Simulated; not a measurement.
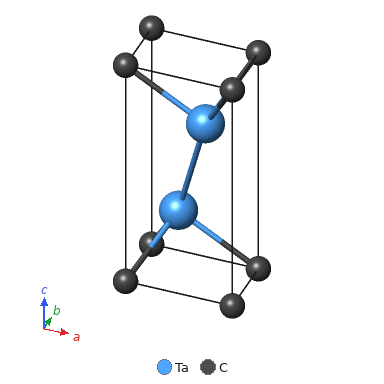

System: Ta₂C, space group P-3m1 (No. 164). The picture shows the conventional cell.

Starting cell:
```cif
data_structure
_symmetry_space_group_name_H-M 'P 1'
_symmetry_Int_Tables_number 1
_cell_length_a 3.1059
_cell_length_b 3.1059
_cell_length_c 4.9464
_cell_angle_alpha 90.000
_cell_angle_beta 90.000
_cell_angle_gamma 120.000
_cell_volume 41.32
loop_
_atom_site_label
_atom_site_type_symbol
_atom_site_fract_x
_atom_site_fract_y
_atom_site_fract_z
_atom_site_occupancy
Ta1 Ta 0.66667 0.33333 0.74799 1
Ta2 Ta 0.33333 0.66667 0.25201 1
C1 C 0.00000 0.00000 0.00000 1
```

Method: plane-wave DFT, no spin polarisation; energies at scaled volumes of the given cell, shape and fractions fixed, counted from the fit's minimum, third-order Birch-Murnaghan fit. Level: LDA.

k mesh 10×10×6; occupations Fermi–Dirac; smearing width 0.05 eV; potentials built-in PAW; wave cutoff 420 eV; density cutoff 1680 eV.

What does the calculation give for the energy against volume? The volume takes the values 12.95, 13.22, 13.50, 13.77, 14.05, 14.33, 14.60 Å³/atom.

A third-order Birch–Murnaghan fit gives V0 = 13.38 Å³/atom, B0 = 302 GPa and B′ = 4.2. The energy is 13.83 meV/atom at volume 12.95 Å³/atom and 90.71 meV/atom at 14.60 Å³/atom; the lowest computed point is at volume 13.50 Å³/atom (1.01 meV/atom).

| volume (Å³/atom) | energy (meV/atom) |
| --- | --- |
| 12.95 | 13.83 |
| 13.22 | 1.73 |
| 13.50 | 1.01 |
| 13.77 | 10.51 |
| 14.05 | 29.24 |
| 14.33 | 56.24 |
| 14.60 | 90.71 |

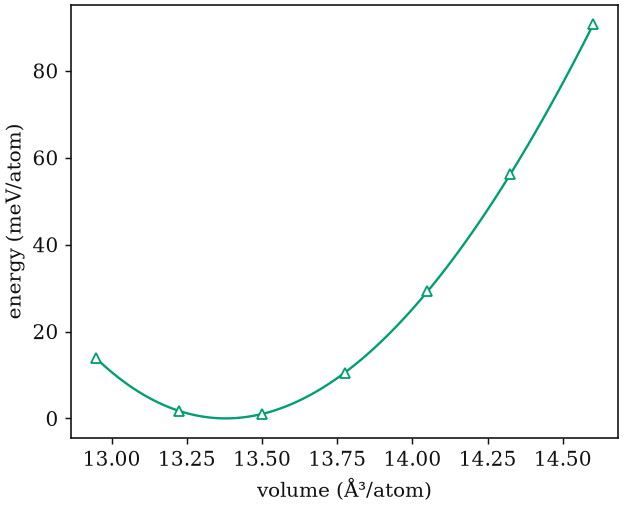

Keep in mind: the atomic fractions, and in a volume scan the shape, are frozen while scaling, which makes layered, chain and framework solids too stiff.

The LDA equation of state behind this (3 atoms in its input) needed 11 s of wall time on 2 threads of AMD EPYC 7R43 (Zen 3). The host was shared with other jobs. The program was a development build.
